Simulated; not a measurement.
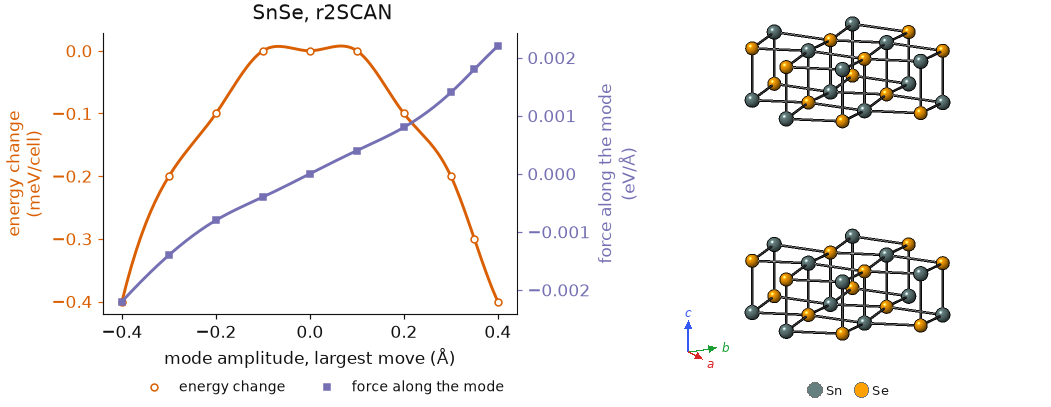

The plot gives the computed energy change and force along the mode against mode amplitude for SnSe, space group P4/nmm (No. 129). The slab (repeated in the plane, vacuum cut away) is drawn beside the plot.

The given structure:
```yaml
crystal:
  lattice:
    - [4.28609, 0.00000, 0.00000]
    - [0.00000, 4.28609, 0.00000]
    - [0.00000, 0.00000, 21.97970]
  atoms:
    - { symbol: Sn, position: [0.50000, 0.00000, 0.18570] }
    - { symbol: Sn, position: [0.50000, 0.00000, 0.68570] }
    - { symbol: Sn, position: [0.00000, 0.50000, 0.31430] }
    - { symbol: Sn, position: [0.00000, 0.50000, 0.81430] }
    - { symbol: Se, position: [0.50000, 0.00000, 0.30754] }
    - { symbol: Se, position: [0.50000, 0.00000, 0.80754] }
    - { symbol: Se, position: [0.00000, 0.50000, 0.19246] }
    - { symbol: Se, position: [0.00000, 0.50000, 0.69246] }
```

Displacement pattern for amplitude 1 (x, y, z for each atom, in the order of the cell):
```tsv
atom	x	y	z
Sn1	0.00	0.00	-1.00
Sn2	0.00	0.00	1.00
Sn3	0.00	0.00	-1.00
Sn4	0.00	0.00	1.00
Se5	0.00	0.00	-1.00
Se6	0.00	0.00	1.00
Se7	0.00	0.00	-1.00
Se8	0.00	0.00	1.00
```

Calculation: a normal mode of the cell frozen into a crystal at growing amplitude, by plane-wave density functional theory with PAW datasets, free energies less that of the undisturbed cell; scalar-relativistic. Level: r2SCAN, no spin polarisation.

```tsv
setting	value
wave cutoff	500 eV
k mesh	6×6×2
occupations	Gaussian
smearing width	0.05 eV
k shift	(0, 0, 0) (mesh steps)
start	relaxed
```

The points at mode amplitude −0.3, −0.1, 0.2 and 0.4 follow from computed ones by symmetry.

> Where does the curve of the energy change have its lowest point?

The lowest computed point is at mode amplitude −0.40 Å (−0.4 meV/cell), at the edge of the range, so the minimum may lie beyond it.

> Read off the course of the force along the mode.

It rises from −0.0022 eV/Å at mode amplitude −0.40 Å to 0.0022 eV/Å at 0.40 Å.

> What does the calculation give for the phonon wavenumber?

−1.1 cm⁻¹.

Cost: 6 of the runs behind this (r2SCAN single point; inputs of 8 atoms) took 65 to 82 s of wall time each (median 68 s), on 2 threads of Intel Xeon at 2.5 GHz (Skylake/Cascade Lake). Launch command: `dft run input.yaml --threads 2 --pin off --max-ram 5120MiB --backend cpu --events-out ev --progress --plain --runs-dir out`. The hosts were shared with other jobs. The program was a development build.
